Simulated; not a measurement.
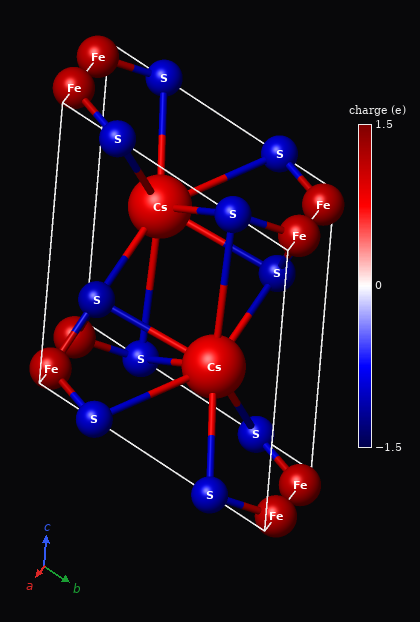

We look at a ball-and-stick model of the crystal slightly off an axis. The cell (the run's own, in a reduced setting) is drawn as a box. The atoms of this CsFeS2 cell are coloured by their Bader charge.

Run with an electronic-structure code, DFT, PAW plane waves, r2SCAN and these settings: wavefunction cutoff 500 eV, k-points about 0.36 Å⁻¹ apart, Fermi-Dirac smearing of 0.1 eV, collinear spins. The state is antiferromagnetic.

### Who donates electrons here and who accepts them?

Most positive: Fe; most negative: S. Charges: about Cs +0.8 e; Fe +1.1 e; S -1.0 to -0.9 e.

The geometry is that of a structure as deposited in the Crystallography Open Database, scaled to 101.5 % of the listed volume, without relaxation. It was run through an electronic-structure code as a DFT input.

Time and hardware: the run behind this (8 atoms in its input) needed 7.2 min of wall time on one thread (processor not recorded). The program was a development build.
